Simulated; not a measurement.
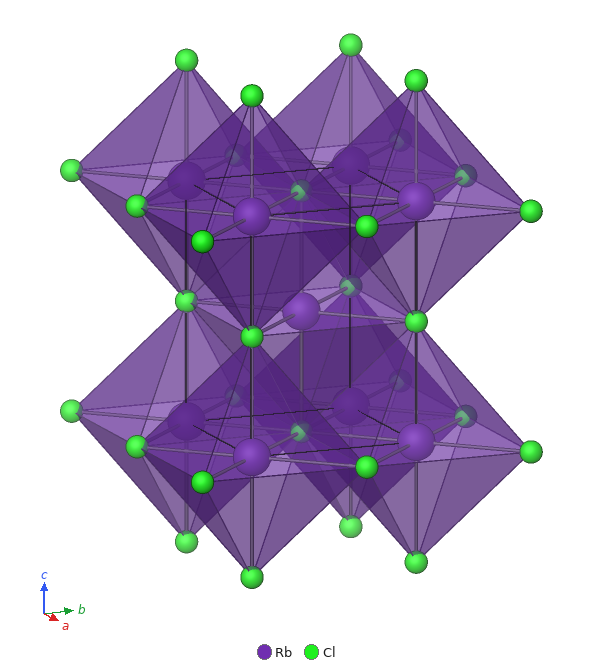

Polyhedral drawing of the structure, looking slightly off an axis. One conventional unit cell is framed, with atoms on its boundary repeated. Some neighbours outside the box are added.

RbCl, space group Immm (No. 71), a = 4.594 Å, b = 4.756 Å, c = 6.611 Å, α = 90.00°, β = 90.00°, γ = 90.00°. The structure was taken from a structure based on an entry of the Crystallography Open Database. The cell was then strained or its atoms displaced on purpose. It went into a calculation with the program.

This one geometry was computed with an electronic-structure code (DFT, plane waves, PAW) at three levels of theory: HSE06, PBE and r2SCAN. It was relaxed with r2SCAN and then strained.

Q: How does the band gap change with the level of theory?

A: PBE: a gap of 4.93 eV, direct; r2SCAN: a gap of 5.53 eV, direct; HSE06: a gap of 6.22 eV, direct.

Q: Collect the results in a table.

A:
| level | cutoff (eV) | k-mesh of the run's cell | gap (eV) | pressure (GPa) |
| --- | --- | --- | --- | --- |
| HSE06 | 420 | 4×4×4 | 6.22 | 0.3 |
| PBE | 420 | 6×6×6 | 4.93 | 0.6 |
| r2SCAN | 500 | 6×6×6 | 5.53 | 0.0 |

Gaps are taken on the k-mesh, the band path or extra points of each run.

Wall time of the runs with 2 atoms in the input: PBE single point, 0.89 s; r2SCAN single point, 2.1 s; HSE06 single point, 12 s. They ran on 4 threads of Arm Neoverse V2. The times give a sense of scale, and aren't a controlled comparison. The hosts were shared with other jobs. The program was a development build.
